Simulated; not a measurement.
System: VO₂ (space group C2/m).

Calculation: plane-wave DFT, collinear spins; energies at scaled volumes of the given cell, shape and fractions fixed, counted from the fit's minimum, third-order Birch-Murnaghan fit. All runs: collinear spin.

```csv
setting,value
k mesh,10×10×6
occupations,Fermi–Dirac
smearing width,0.05 eV
potentials,built-in PAW
wave cutoff,420 eV
density cutoff,1680 eV
```

Describe the result: the energy against volume, with one curve for each functional. The cases: exchange-only PBE; RPBE.

The fitted equilibrium volumes, smallest first, are RPBE 12.112, exchange-only PBE 12.972 Å³/atom. The fitted bulk moduli, smallest first, are exchange-only PBE 149.2, RPBE 176.8 GPa.

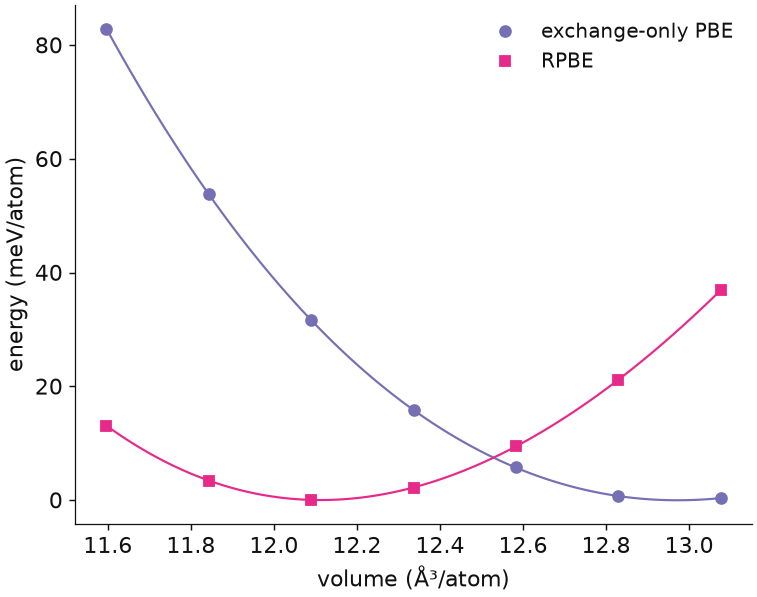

Limits of the calculation: the functional was run on potentials made for another functional; the atomic fractions, and in a volume scan the shape, are frozen while scaling, which makes layered, chain and framework solids too stiff.

Cost: 16 timed runs behind this (inputs of 3 atoms) took 8.7 to 75 s of wall time each (median 11 s), on 2 threads of Arm Neoverse V1. Of these: RPBE single point (7 runs), 8.7 to 12 s each; RPBE equation of state, 73 s. This isn't a like-for-like benchmark. The hosts were shared with other jobs. The program was a development build.
